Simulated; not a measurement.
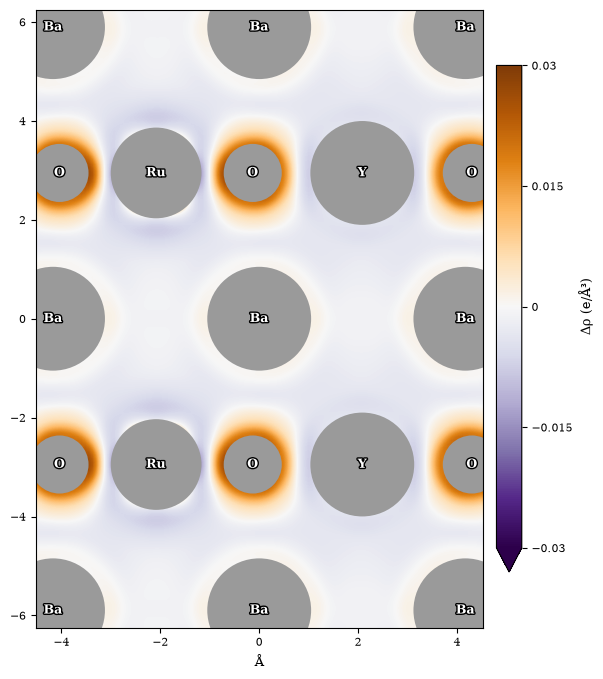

Ba₂YRuO₆: difference of two self-consistent densities at the same geometry, ρ(r2SCAN) − ρ(PBE), on the (011) plane of the conventional cell. Grey discs cover the cores, where the PAW densities can't be compared. Cores are masked to 1.0 Å (Ba), 1.0 Å (Y), 0.9 Å (Ru) and 0.6 Å (O).

Space group Fm-3m. It comes out metallic at this level (no spin, no Hubbard term), which in such compounds can be an artefact.

Both runs: unnamed code, scalar-relativistic, plane waves and PAW, same cutoff, k-points and PAW files (made with PBE).

How does the change of level move the electrons?

Against PBE, and outside the masked cores, the largest gain lies at the edge of the masked core of O, and the largest loss lies at the edge of the masked core of Ru.
Bader charges are Ba +1.54, Y +2.09, Ru +1.94 and O −1.18 e with PBE and Ba +1.58, Y +2.16, Ru +2.04 and O −1.23 e with r2SCAN.
At this volume the pressure is 2 GPa with PBE and 0 GPa with r2SCAN.

Of two timed runs behind this (inputs of 10 atoms), the shorter needed 31 s of wall time and the longer 33 s, on 2 threads of Arm Neoverse V2. The hosts were shared, so the times are rough. The program was a development build.
